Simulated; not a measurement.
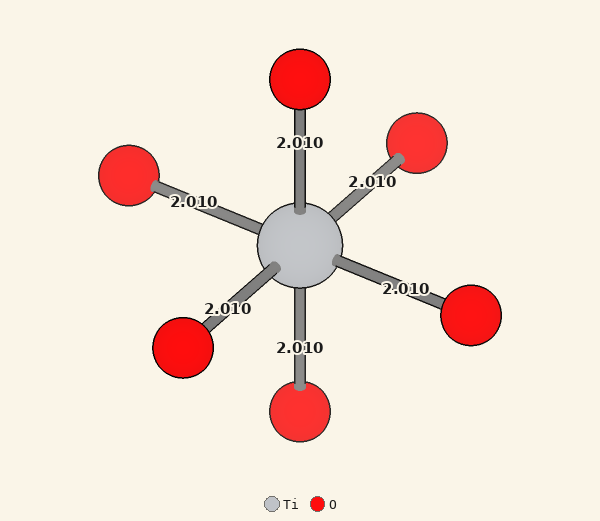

The surroundings of site Ti1 (at 0.000, 0.000, 0.000) in BaTiO₃ (Pm-3m), with bond lengths in Å.

Origin of the cell: the end point of a relaxation with DFT PBE, scalar-relativistic, plane waves, PAW.

```
CELL_PARAMETERS angstrom
4.01925 0.00000 0.00000
0.00000 4.01925 0.00000
0.00000 0.00000 4.01925
ATOMIC_POSITIONS crystal
Ba 0.50000 0.50000 0.50000
Ti 0.00000 0.00000 0.00000
O 0.50000 0.00000 0.00000
O 0.00000 0.50000 0.00000
O 0.00000 0.00000 0.50000
```

Bond valence s = exp((R0 − d)/b), R0 fitted to published crystal structures with b = 0.37 Å; R0 in Å: Ti4+–O 1.801.

> Calculate the bond-valence sum of Ti1 from the bonds drawn.

6 × 0.568 = 3.41 v.u., against a formal valence of 4: underbonded (bonds long for this ion) by 0.59.

Further R0 (Å): Ba2+–O 2.279.

> And over the whole structure?

| site | x, y, z | formal valence | bond-valence sum | difference |
| --- | --- | --- | --- | --- |
| Ba1 | 0.500, 0.500, 0.500 | +2 | 2.64 | 0.64 |
| Ti1 | 0.000, 0.000, 0.000 | +4 | 3.43 | -0.57 |
| O1 | 0.500, 0.000, 0.000 | −2 | 2.02 | 0.02 |

These sums include all anions within 5 Å. The global instability index (root mean square of the differences over all atoms) is 0.38 v.u.: above 0.2, which by the usual rule of thumb marks a strained structure, or a parameter that doesn't suit the bond. Cells relaxed with PBE tend to have slightly long bonds, which would lower such sums; a cell held at other lengths needn't follow.

A run of the PBE cell relaxation behind this (5 atoms in its input) took 13 s of wall time on 2 threads of Arm Neoverse V1, with a peak memory of 0.39 GiB. Command: `dft run input.yaml --threads 2 --pin off --max-ram 5120MiB --backend cpu --events-out ev --progress --plain --runs-dir out`. The host was shared with other jobs. The program was a development build.
